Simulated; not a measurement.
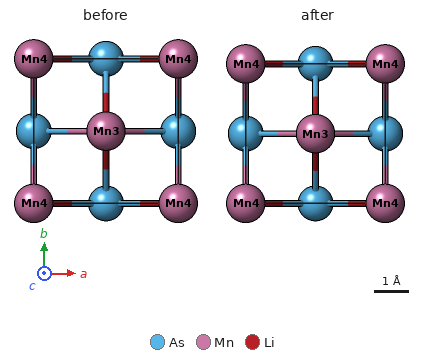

The structure of a crystal of LiMnAs (set up in P4/nmm) before (left) and after (right) a relaxation, at one scale.

The picture is a ball-and-stick view of the cell of the calculation, seen along the c axis.

The run lets cell and atoms move.

Method: Kohn-Sham DFT of a periodic cell, PBE, built-in PAW.

Input
```yaml
crystal:
  lattice:
    - [4.263, 0.0, 0.0]
    - [0.0, 4.263, 0.0]
    - [0.0, 0.0, 6.179]
  atoms:
    - { symbol: As, position: [0.5, 0.0, 0.242] }
    - { symbol: As, position: [0.0, 0.5, 0.758] }
    - { symbol: Mn, position: [0.5, 0.5, 0.0], spin: 4.0 }
    - { symbol: Mn, position: [0.0, 0.0, 0.0], spin: 4.0 }
    - { symbol: Li, position: [0.5, 0.5, 0.5] }
    - { symbol: Li, position: [0.0, 0.0, 0.5] }
hamiltonian:
  xc: pbe
  pseudopotentials: { kind: paw }
magnetization:
  spin_polarized: true
kpoints:
  mp_grid: { grid: [6, 6, 5] }
scf:
  occupations: { method: fermi_dirac, width: 0.05 }
output:
  forces: true
  stress: true
  write_density: true
  write_potential: true
  elf: true
  volumetric_format: npy
relax:
  f_tol: 0.01
  max_steps: 40
  cell: { stress_tol: 0.05 }
```

Run as
```bash
dft run input.yaml --threads 2 --pin off --max-ram 5632MiB --backend cpu --events-out ev --progress --plain --runs-dir out
```

**What changed between the two?**

After 4 accepted moves (5 points after the start) the energy has fallen by 0.117 eV per cell of the calculation. The largest force component goes from 0.52 to 0.00028 eV/Å. Pressure: −2.24 GPa at the start and 0.00 GPa at the end. At 1 point the geometry stayed and the basis and grid were re-selected for the new cell (energy shift of 1.7 meV per cell of the calculation at most each time). The largest moves relative to the cell, 0.079 Å, are those of As atoms. Li and Mn stay in place. Cell: a = b 4.263 → 4.115 Å (−3.5 %), c 6.179 → 6.033 Å (−2.4 %). Volume −9.0 %. Among the contacts that change: As–Mn 2.604 → 2.478 Å, As–Li 2.662 → 2.629 Å. Bond angles that change, for instance: As–Li–As 106.4° → 103.0°, As–Mn–As 109.9° → 112.3°. The space group stays P4/nmm (No. 129). The run may lie on a higher electronic state than the lowest, so the end point isn't shown to be the ground-state structure.

Limits of the set-up: only the magnetic order of this start and cell was tried (total moment 6.5 μB per cell).

Time and hardware: the PBE cell relaxation behind this (6 atoms in its input) took 24 s on 2 threads of AMD EPYC 9R45 (Zen 5), with a peak memory of 0.65 GiB. The host was shared, and the program was a development build.
